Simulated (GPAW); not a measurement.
# Hf (Im-3m) in GPAW: notebook

One crystal, Hf, is run at these levels: LDA, revPBE+D3(BJ), PBE; tasks: band structure, equation of state.

All numbers are computed with GPAW 26.7.0; they aren't measurements. Logs are shortened: lines on timing, memory, paths and dates and some standing lists are left out, and cuts for length are marked. The log counts tension as positive stress, the text compression.

## (1) The structure

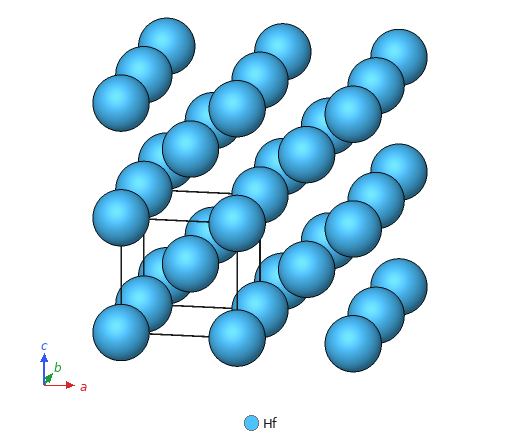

The structure, seen slightly off an axis (hafnium blue).

This isn't the form of Hf at room conditions, which is hcp.

## (2) Band structure, LDA

Contents of run.py:

```python
from ase.dft.bandgap import bandgap
from ase.io import read, write
from ase.units import GPa
from gpaw import GPAW, PW, setup_paths

setup_paths.insert(0, '.')

atoms = read('POSCAR')

calc = GPAW(mode=PW(600),
            xc='LDA',
            kpts={'size': (10, 10, 10), 'gamma': True},
            occupations={'name': 'fermi-dirac', 'width': 0.05},
            setups={'Hf': 'jth'},
            nbands=-8,
            convergence={'density': 1e-05, 'energy': 1e-05},
            maxiter=150,
            txt='gpaw.txt')
atoms.calc = calc
energy = atoms.get_potential_energy()
forces = atoms.get_forces()
stress = atoms.get_stress()
calc.write('gs.gpw')
write('result.traj', atoms)
print(f'Energy: {energy:.6f} eV')
print('Forces (eV/A):')
print(forces.round(4))
print('Stress (GPa):', (stress / GPa).round(3))
print('Fermi level:', round(calc.get_fermi_level(), 4), 'eV')
print(f'Gap: {bandgap(calc)[0]:.4f} eV, direct: {bandgap(calc, direct=True)[0]:.4f} eV')

path = atoms.cell.bandpath('GHNGPH,PN', npoints=60, eps=1e-4)
bs_calc = calc.fixed_density(kpts=path, symmetry='off', nbands=-16,
                             convergence={'bands': 'CBM+6.0', 'eigenstates': 1e-6}, txt='bands.txt')
bs = bs_calc.band_structure()
bs.write('bs.json')
print(f'Gap on the path: {bandgap(bs_calc)[0]:.4f} eV')
```

Contents of POSCAR:

```
Hf
1.0
   -1.8050000000      1.8050000000      1.8050000000
    1.8050000000     -1.8050000000      1.8050000000
    1.8050000000      1.8050000000     -1.8050000000
Hf
1
Direct
    0.0000000000      0.0000000000      0.0000000000
```

Potentials or basis: JTH PAW 2.0, LDA, pw.

The run is started by

```bash
> OMP_NUM_THREADS=1 python run.py
```

gpaw.txt:

```text
__  _  _
 | _ |_)|_||  |
 |__||  | ||/\| - 26.7.0

Input parameters:
  mode=PW(ecut=600.0),
  convergence={'density': 1e-05, 'energy': 1e-05},
  kpts=MonkhorstPack(size=(10, 10, 10), gamma=True),
  maxiter=150,
  nbands=-8,
  occupations=Occupations(name='fermi-dirac', width=0.05),
  setups={'Hf': 'jth'},
  xc=XC(name='LDA')

Diagonalizing LCAO Hamiltonian
Converting LCAO to pw mode

       Hf

Atoms  # Å, Bohr magnetons
|   | symbol |        x |        y |        z |    initial magnetic moments |
|---|--------|----------|----------|----------|-----------------------------|
| 0 |     Hf | 0.000000 | 0.000000 | 0.000000 | ( 0.0000,  0.0000,  0.0000) |

Unit cell  # Å
| periodic |         x |         y |         z |  lengths |     angles |
|----------|-----------|-----------|-----------|----------|------------|
|      yes | -1.805000 |  1.805000 |  1.805000 | 3.126352 | 109.471221 |
|      yes |  1.805000 | -1.805000 |  1.805000 | 3.126352 | 109.471221 |
|      yes |  1.805000 |  1.805000 | -1.805000 | 3.126352 | 109.471221 |

Number of symmetries: 48
Symmetry operations  # r_c * U_cc + t_c -> r_c
|    | kind |            matrix            |
|----|------|------------------------------|
|  0 |  σ   |  1, 1, 1,  0, 0,-1,  0,-1, 0 |
|  1 |  C4  |  1, 1, 1,  0, 0,-1, -1, 0, 0 |
|  2 |  C2  |  1, 1, 1,  0,-1, 0,  0, 0,-1 |
|  3 |  S6  |  1, 1, 1,  0,-1, 0, -1, 0, 0 |
|  4 |  S6  |  1, 1, 1, -1, 0, 0,  0, 0,-1 |
|  5 |  C4  |  1, 1, 1, -1, 0, 0,  0,-1, 0 |
|  6 |  E   |  1, 0, 0,  0, 1, 0,  0, 0, 1 |
|  7 |  σ   |  1, 0, 0,  0, 1, 0, -1,-1,-1 |
|  8 |  σ   |  1, 0, 0,  0, 0, 1,  0, 1, 0 |
|  9 |  C3  |  1, 0, 0,  0, 0, 1, -1,-1,-1 |
| 10 |  C3  |  1, 0, 0, -1,-1,-1,  0, 1, 0 |
| 11 |  σ   |  1, 0, 0, -1,-1,-1,  0, 0, 1 |
| 12 |  σ   |  0, 1, 0,  1, 0, 0,  0, 0, 1 |
| 13 |  C2  |  0, 1, 0,  1, 0, 0, -1,-1,-1 |
| 14 |  C3  |  0, 1, 0,  0, 0, 1,  1, 0, 0 |
| 15 |  S4  |  0, 1, 0,  0, 0, 1, -1,-1,-1 |
| 16 |  S4  |  0, 1, 0, -1,-1,-1,  1, 0, 0 |
| 17 |  C3  |  0, 1, 0, -1,-1,-1,  0, 0, 1 |
| 18 |  C3  |  0, 0, 1,  1, 0, 0,  0, 1, 0 |
| 19 |  S4  |  0, 0, 1,  1, 0, 0, -1,-1,-1 |
| 20 |  σ   |  0, 0, 1,  0, 1, 0,  1, 0, 0 |
| 21 |  C3  |  0, 0, 1,  0, 1, 0, -1,-1,-1 |
| 22 |  C2  |  0, 0, 1, -1,-1,-1,  1, 0, 0 |
| 23 |  S4  |  0, 0, 1, -1,-1,-1,  0, 1, 0 |
| 24 |  C4  |  0, 0,-1,  1, 1, 1,  0,-1, 0 |
| 25 |  σ   |  0, 0,-1,  1, 1, 1, -1, 0, 0 |
| 26 |  S6  |  0, 0,-1,  0,-1, 0,  1, 1, 1 |
| 27 |  C2  |  0, 0,-1,  0,-1, 0, -1, 0, 0 |
| 28 |  C4  |  0, 0,-1, -1, 0, 0,  1, 1, 1 |
| 29 |  S6  |  0, 0,-1, -1, 0, 0,  0,-1, 0 |
| 30 |  S6  |  0,-1, 0,  1, 1, 1,  0, 0,-1 |
| 31 |  C4  |  0,-1, 0,  1, 1, 1, -1, 0, 0 |
| 32 |  C4  |  0,-1, 0,  0, 0,-1,  1, 1, 1 |
| 33 |  S6  |  0,-1, 0,  0, 0,-1, -1, 0, 0 |
| 34 |  σ   |  0,-1, 0, -1, 0, 0,  1, 1, 1 |
| 35 |  C2  |  0,-1, 0, -1, 0, 0,  0, 0,-1 |
| 36 |  C2  | -1, 0, 0,  1, 1, 1,  0, 0,-1 |
| 37 |  S6  | -1, 0, 0,  1, 1, 1,  0,-1, 0 |
| 38 |  S6  | -1, 0, 0,  0, 0,-1,  1, 1, 1 |
| 39 |  C2  | -1, 0, 0,  0, 0,-1,  0,-1, 0 |
| 40 |  C2  | -1, 0, 0,  0,-1, 0,  1, 1, 1 |
| 41 |  i   | -1, 0, 0,  0,-1, 0,  0, 0,-1 |
| 42 |  S4  | -1,-1,-1,  1, 0, 0,  0, 1, 0 |
| 43 |  C3  | -1,-1,-1,  1, 0, 0,  0, 0, 1 |
| 44 |  C3  | -1,-1,-1,  0, 1, 0,  1, 0, 0 |
| 45 |  σ   | -1,-1,-1,  0, 1, 0,  0, 0, 1 |
| 46 |  S4  | -1,-1,-1,  0, 0, 1,  1, 0, 0 |
| 47 |  C2  | -1,-1,-1,  0, 0, 1,  0, 1, 0 |

BZ-sampling:
  Number of BZ points: 1000
  Number of IBZ points: 47

  Monkhorst-Pack size: [10, 10, 10]
  Monkhorst-Pack shift: [0.05, 0.05, 0.05]

K-points  # in reciprocal-cell coordinates
|     |                                coordinates |     weight |
|-----|--------------------------------------------|------------|
|   0 | (  0.00000000,   0.00000000,   0.00000000) | 0.00100000 |
|   1 | (  0.10000000,   0.00000000,   0.00000000) | 0.01200000 |
|   2 | (  0.10000000,   0.10000000,  -0.10000000) | 0.00600000 |
|   3 | (  0.20000000,   0.00000000,  -0.10000000) | 0.02400000 |
|   4 | (  0.20000000,   0.00000000,   0.00000000) | 0.01200000 |
|   5 | (  0.20000000,   0.10000000,  -0.10000000) | 0.02400000 |
|   6 | (  0.20000000,   0.20000000,  -0.20000000) | 0.00600000 |
|   7 | (  0.30000000,  -0.10000000,  -0.10000000) | 0.00800000 |
|   8 | (  0.30000000,   0.00000000,  -0.10000000) | 0.04800000 |
|   9 | (  0.30000000,   0.00000000,   0.00000000) | 0.01200000 |
| ... |                                            |            |
|  46 | (  0.50000000,   0.50000000,   0.50000000) | 0.00100000 |

Plane wave coefficients: 802
Cutoff: 600.0 eV

Spin-components: 1 (collinear spins)
Bands:           14
Projectors:      6
Spin-degeneracy: 2
Datatype:        complex128

Parallelization:
  kpt:    1
  domain: 1
  band:   1

Density:
  Valence electrons: 12.0
  Components: 1
  Grid points: [18 18 18]
  Charge: 0.0  # |e|

Potential:
  Grid points: [18 18 18]

species:
  Hf:
    name:    Hafnium
    Z:       72.0
    valence: 12
    core:    60
    charge:  0.0  # [|e|]
    compensation charges:
      type: sinc
      rc: 1.28  # [Å]
      lmax: 2
    cutoffs:
      filter: 1.28  # [Å]
      core: 4.10  # [Å]
    projectors
    | kind |    occ | energy [eV] | rcut [Å] |
    |------|--------|-------------|----------|
    |   5s |  2.000 |     -67.175 |    1.168 |
    |   6s |  2.000 |      -5.261 |    1.168 |
    |   5p |  6.000 |     -35.715 |    1.276 |
    |   6p |  0.000 |      -1.465 |    1.276 |
    |   5d |  2.000 |      -2.870 |    1.168 |
    |    d |        |       4.082 |    1.168 |

    Using partial waves for Hf as LCAO basis

Reference energy: -410053.832823  # eV

eigensolver:
  PPCG
  Converge bands: occupied
  niter=2

density mixing:
  MSR1-Mixer
  Pratt-step length: 0.05
  Maximum mixing coefficient: 0.75
  Old densities: 10
  SVD Regularization: 0.005
  Good broyden scale: 1.0
  Trust region scale: 1.0
  Backstep threshold: 4.0
  History deletion threshold: 6.0
  Fourier metric: weight=20.0, sigma=0.015

occupation numbers:
  Fermi-Dirac:
    width: 0.0500  # eV

poisson solver:
  ecut: 4800.0  # eV

xc functional:
  name: None

convergence criteria:
- Maximum integral of absolute [dens]ity change: 1e-05 electrons / valence electron
- Maximum [total energy] change in last 3 cyles: 1e-05 eV / valence electron
- Maximum integral of absolute [eigenst]ate change: 4e-08 eV^2 / valence electron
maximum number of iterations: 150

SCF iterations
|iter     | |      energy | eigst |  dens |
|---------|-|-------------|-------|-------|
|iter:   1| |   -7.368841 | -1.07 |       |
|iter:   2| |   -7.341826 | -3.61 | -1.27 |
|iter:   3| |   -7.191268 | -1.74 | -1.31 |
|iter:   4| |   -7.189337 | -3.39 | -2.09 |
|iter:   5| |   -7.189193 | -4.79 | -2.61 |
|iter:   6| |   -7.189193 | -6.72 | -3.78 |
|iter:   7| |   -7.189193c| -8.08c| -4.22 |
|iter:   8| |   -7.189193c| -9.25c| -5.56c|

Converged in 8 steps
Energy contributions relative to reference atoms: (reference = -410053.832823)

Energy contributions:
  Kinetic:           5.253508
  Coulomb:          -5.307677
  Zero:             -0.030529
  External:          0.000000
  Xc:               -7.097034
  Entropy:          -0.014923
  Spinorbit:         0.000000
  ----------------------------
  Free energy:      -7.196654
  Extrapolated:     -7.189193

dipole moment: (-13.149544, -13.149544, -13.149544)  # |e|*Ang

Fermi level: 4.688
Eigenvalues  # (at kpt = [0.000, 0.000, 0.000])
| band index |      eig [eV] | occ [0-2] |
|------------|---------------|-----------|
|          0 |       -57.018 |     2.000 |
|          1 |       -25.300 |     2.000 |
|          2 |       -25.300 |     2.000 |
|          3 |       -25.300 |     2.000 |
|          4 |        -2.153 |     2.000 |
|          5 |         6.089 |     0.000 |
|          6 |         6.089 |     0.000 |
|          7 |         6.089 |     0.000 |
|          8 |         8.735 |     0.000 |
|          9 |         8.735 |     0.000 |
|         10 |        17.930 |     0.000 |
|         11 |        17.930 |     0.000 |
|         12 |        17.930 |     0.000 |
|         13 |        26.931 |     0.000 |

No gap
No difference between direct/indirect transitions

Forces  # eV/Ang
|        x |       y |       z |
|----------|---------|---------|
| -0.00000 | 0.00000 | 0.00000 |  # Hf   0

Stress tensor  # eV/Ang^3
|        x |        y |        z |
|----------|----------|----------|
| 0.084570 | 0.000000 | 0.000000 |
| 0.000000 | 0.084570 | 0.000000 |
| 0.000000 | 0.000000 | 0.084570 |

# Writing to gs.gpw (mode='')
```

Wall time 18 s (1 thread of Arm Neoverse V1, shared host); peak memory 0.18 GiB.

What came out:

```yaml
Free_energy: -7.1967 eV
Pressure: -13.5 GPa
Band_gap_along_the_path: none (metal or under the smearing width)
```

Levels at the corners of the path, in eV from the Fermi level:
| point | band 4 | band 5 | band 6 | band 7 | band 8 | band 9 |
| --- | --- | --- | --- | --- | --- | --- |
| Γ | -29.99 | -6.84 | 1.40 | 1.40 | 1.40 | 4.05 |
| H | -30.48 | -2.36 | -2.36 | 6.32 | 6.32 | 6.32 |
| N | -29.99 | -3.23 | -0.47 | 1.00 | 3.83 | 4.78 |
| Γ | -29.99 | -6.84 | 1.40 | 1.40 | 1.40 | 4.05 |
| P | -30.34 | -0.62 | -0.62 | -0.62 | 4.91 | 4.91 |
| H | -30.48 | -2.36 | -2.36 | 6.32 | 6.32 | 6.32 |
| P | -30.34 | -0.62 | -0.62 | -0.62 | 4.91 | 4.91 |
| N | -29.99 | -3.23 | -0.47 | 1.00 | 3.83 | 4.78 |

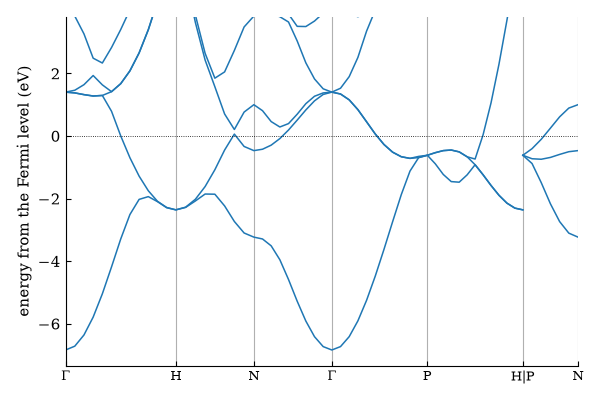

Bands along the path. Deeper bands lie below the picture.

Caveat: the program truncates these outside data sets; spin-orbit coupling is left out, which moves the levels of the heavy elements.

## (3) Equation of state, revPBE+D3(BJ)

Contents of run.py:

```python
from ase.calculators.mixing import SumCalculator
from ase.eos import EquationOfState
from ase.io import Trajectory, read
from ase.units import GPa
from dftd3.ase import DFTD3
from gpaw import GPAW, PW

atoms = read('POSCAR')

traj = Trajectory('eos.traj', 'w')
volumes, energies = [], []
for x in [0.94, 0.96, 0.98, 1.0, 1.02, 1.04, 1.06]:
    a = atoms.copy()
    a.set_cell(atoms.cell * x**(1 / 3), scale_atoms=True)
    calc = GPAW(mode=PW(600),
                xc='revPBE',
                kpts={'size': (10, 10, 10), 'gamma': True},
                occupations={'name': 'fermi-dirac', 'width': 0.05},
                nbands=14,
                convergence={'density': 1e-05, 'energy': 1e-05},
                maxiter=150,
                txt=f'eos-{x:.2f}.txt')
    a.calc = SumCalculator([calc, DFTD3(method='revpbe', damping='d3bj')])
    energies.append(a.get_potential_energy())
    volumes.append(a.get_volume())
    p = -a.get_stress()[:3].mean() / GPa
    calc.write(f'eos-{x:.2f}.gpw')
    traj.write(a)
    print(f'{x:.2f} {volumes[-1]:10.4f} A^3 {energies[-1]:14.6f} eV {p:9.3f} GPa', flush=True)

v0, e0, B = EquationOfState(volumes, energies, eos='birchmurnaghan').fit()
print(f'V0 = {v0:.4f} A^3, E0 = {e0:.6f} eV, B0 = {B / GPa:.2f} GPa')
```

POSCAR is that of step 2.

Potentials or basis: the program's PAW data sets (release 1.2.1) made for this functional, pw.

The run is started by

```bash
> OMP_NUM_THREADS=1 python run.py
```

The log of the run:

```text
__  _  _
 | _ |_)|_||  |
 |__||  | ||/\| - 26.7.0

Input parameters:
  mode=PW(ecut=600.0),
  convergence={'density': 1e-05, 'energy': 1e-05},
  kpts=MonkhorstPack(size=(10, 10, 10), gamma=True),
  maxiter=150,
  nbands=14,
  occupations=Occupations(name='fermi-dirac', width=0.05),
  xc=XC(name='revPBE')

Diagonalizing LCAO Hamiltonian
Converting LCAO to pw mode

       Hf

Atoms  # Å, Bohr magnetons
|   | symbol |        x |        y |        z |    initial magnetic moments |
|---|--------|----------|----------|----------|-----------------------------|
| 0 |     Hf | 0.000000 | 0.000000 | 0.000000 | ( 0.0000,  0.0000,  0.0000) |

Unit cell  # Å
| periodic |         x |         y |         z |  lengths |     angles |
|----------|-----------|-----------|-----------|----------|------------|
|      yes | -1.768153 |  1.768153 |  1.768153 | 3.062531 | 109.471221 |
|      yes |  1.768153 | -1.768153 |  1.768153 | 3.062531 | 109.471221 |
|      yes |  1.768153 |  1.768153 | -1.768153 | 3.062531 | 109.471221 |

Number of symmetries: 48
Symmetry operations  # r_c * U_cc + t_c -> r_c
|    | kind |            matrix            |
|----|------|------------------------------|
|  0 |  σ   |  1, 1, 1,  0, 0,-1,  0,-1, 0 |
|  1 |  C4  |  1, 1, 1,  0, 0,-1, -1, 0, 0 |
|  2 |  C2  |  1, 1, 1,  0,-1, 0,  0, 0,-1 |
|  3 |  S6  |  1, 1, 1,  0,-1, 0, -1, 0, 0 |
|  4 |  S6  |  1, 1, 1, -1, 0, 0,  0, 0,-1 |
|  5 |  C4  |  1, 1, 1, -1, 0, 0,  0,-1, 0 |
|  6 |  E   |  1, 0, 0,  0, 1, 0,  0, 0, 1 |
|  7 |  σ   |  1, 0, 0,  0, 1, 0, -1,-1,-1 |
|  8 |  σ   |  1, 0, 0,  0, 0, 1,  0, 1, 0 |
|  9 |  C3  |  1, 0, 0,  0, 0, 1, -1,-1,-1 |
| 10 |  C3  |  1, 0, 0, -1,-1,-1,  0, 1, 0 |
| 11 |  σ   |  1, 0, 0, -1,-1,-1,  0, 0, 1 |
| 12 |  σ   |  0, 1, 0,  1, 0, 0,  0, 0, 1 |
| 13 |  C2  |  0, 1, 0,  1, 0, 0, -1,-1,-1 |
| 14 |  C3  |  0, 1, 0,  0, 0, 1,  1, 0, 0 |
| 15 |  S4  |  0, 1, 0,  0, 0, 1, -1,-1,-1 |
| 16 |  S4  |  0, 1, 0, -1,-1,-1,  1, 0, 0 |
| 17 |  C3  |  0, 1, 0, -1,-1,-1,  0, 0, 1 |
| 18 |  C3  |  0, 0, 1,  1, 0, 0,  0, 1, 0 |
| 19 |  S4  |  0, 0, 1,  1, 0, 0, -1,-1,-1 |
| 20 |  σ   |  0, 0, 1,  0, 1, 0,  1, 0, 0 |
| 21 |  C3  |  0, 0, 1,  0, 1, 0, -1,-1,-1 |
| 22 |  C2  |  0, 0, 1, -1,-1,-1,  1, 0, 0 |
| 23 |  S4  |  0, 0, 1, -1,-1,-1,  0, 1, 0 |
| 24 |  C4  |  0, 0,-1,  1, 1, 1,  0,-1, 0 |
| 25 |  σ   |  0, 0,-1,  1, 1, 1, -1, 0, 0 |
| 26 |  S6  |  0, 0,-1,  0,-1, 0,  1, 1, 1 |
| 27 |  C2  |  0, 0,-1,  0,-1, 0, -1, 0, 0 |
| 28 |  C4  |  0, 0,-1, -1, 0, 0,  1, 1, 1 |
| 29 |  S6  |  0, 0,-1, -1, 0, 0,  0,-1, 0 |
| 30 |  S6  |  0,-1, 0,  1, 1, 1,  0, 0,-1 |
| 31 |  C4  |  0,-1, 0,  1, 1, 1, -1, 0, 0 |
| 32 |  C4  |  0,-1, 0,  0, 0,-1,  1, 1, 1 |
| 33 |  S6  |  0,-1, 0,  0, 0,-1, -1, 0, 0 |
| 34 |  σ   |  0,-1, 0, -1, 0, 0,  1, 1, 1 |
| 35 |  C2  |  0,-1, 0, -1, 0, 0,  0, 0,-1 |
[... 76 lines left out ...]
    |   5s |  2.000 |     -66.818 |    1.397 |
    |   6s |  2.000 |      -5.050 |    1.397 |
    |   5p |  6.000 |     -35.584 |    1.307 |
    |   6p |  0.000 |      -1.383 |    1.307 |
    |   5d |  2.000 |      -2.651 |    1.334 |
    |    d |        |      24.560 |    1.334 |

    Using partial waves for Hf as LCAO basis

Reference energy: -409895.271493  # eV

eigensolver:
  PPCG
  Converge bands: occupied
  niter=2

density mixing:
  MSR1-Mixer
  Pratt-step length: 0.05
  Maximum mixing coefficient: 0.75
  Old densities: 10
  SVD Regularization: 0.005
  Good broyden scale: 1.0
  Trust region scale: 1.0
  Backstep threshold: 4.0
  History deletion threshold: 6.0
  Fourier metric: weight=20.0, sigma=0.015

occupation numbers:
  Fermi-Dirac:
    width: 0.0500  # eV

poisson solver:
  ecut: 4800.0  # eV

xc functional:
  name: revPBE with 2 nearest neighbor stencil

convergence criteria:
- Maximum integral of absolute [dens]ity change: 1e-05 electrons / valence electron
- Maximum [total energy] change in last 3 cyles: 1e-05 eV / valence electron
- Maximum integral of absolute [eigenst]ate change: 4e-08 eV^2 / valence electron
maximum number of iterations: 150

SCF iterations
|iter     | |      energy | eigst |  dens |
|---------|-|-------------|-------|-------|
|iter:   1| |   -7.078222 | -0.23 |       |
|iter:   2| |   -7.062897 | -3.09 | -1.31 |
|iter:   3| |   -6.990452 | -1.97 | -1.34 |
|iter:   4| |   -6.995611 | -3.24 | -1.96 |
|iter:   5| |   -6.996915 | -4.37 | -2.37 |
|iter:   6| |   -6.996919 | -6.29 | -3.68 |
|iter:   7| |   -6.996919c| -7.21 | -4.16 |
|iter:   8| |   -6.996919c| -9.04c| -5.47c|

Converged in 8 steps
Energy contributions relative to reference atoms: (reference = -409895.271493)

Energy contributions:
  Kinetic:           8.228943
  Coulomb:          -7.500942
  Zero:             -0.506224
  External:          0.000000
  Xc:               -7.211870
  Entropy:          -0.013651
  Spinorbit:         0.000000
  ----------------------------
  Free energy:      -7.003745
  Extrapolated:     -6.996919

dipole moment: (-6.410205, -6.410205, -6.410205)  # |e|*Ang

Fermi level: 9.840
Eigenvalues  # (at kpt = [0.000, 0.000, 0.000])
| band index |      eig [eV] | occ [0-2] |
|------------|---------------|-----------|
|          0 |       -51.578 |     2.000 |
|          1 |       -20.025 |     2.000 |
|          2 |       -20.025 |     2.000 |
|          3 |       -20.025 |     2.000 |
|          4 |         2.795 |     2.000 |
|          5 |        11.398 |     0.000 |
|          6 |        11.398 |     0.000 |
|          7 |        11.398 |     0.000 |
|          8 |        14.185 |     0.000 |
|          9 |        14.185 |     0.000 |
|         10 |        23.337 |     0.000 |
|         11 |        23.337 |     0.000 |
|         12 |        23.337 |     0.000 |
|         13 |        32.752 |     0.000 |

No gap
No difference between direct/indirect transitions

Stress tensor  # eV/Ang^3
|         x |         y |         z |
|-----------|-----------|-----------|
| -0.022448 | -0.000000 | -0.000000 |
| -0.000000 | -0.022448 |  0.000000 |
| -0.000000 |  0.000000 | -0.022448 |

# Writing to eos-0.94.gpw (mode='')
```

Wall time 65 s (1 thread of Arm Neoverse V1, shared host); peak memory 0.2 GiB.

What came out:

```
Equilibrium volume : 21.61 Å³/atom (rough: see the caveat)
Bulk modulus       : 110 GPa (rough)
```

Energy against volume, from the lowest point:
| volume (Å³/atom) | energy (meV/atom) |
| --- | --- |
| 22.112 | 0.00 |
| 22.582 | 10.10 |
| 23.052 | 25.89 |
| 23.523 | 46.83 |
| 23.993 | 72.42 |
| 24.464 | 102.20 |
| 24.934 | 135.80 |

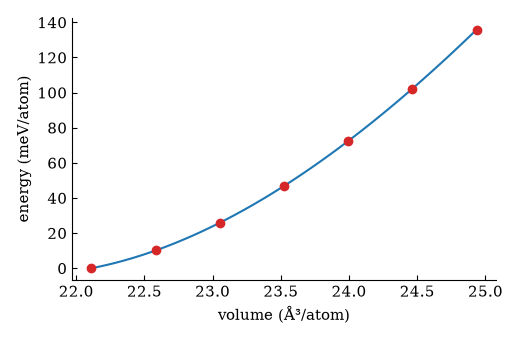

The points and the Birch-Murnaghan fit.

Caveat: the fit and the pressures disagree, or the minimum lies at the end of the range. Spin-orbit coupling is left out, which matters for the levels of Hf.

[end of part 1 of 2]
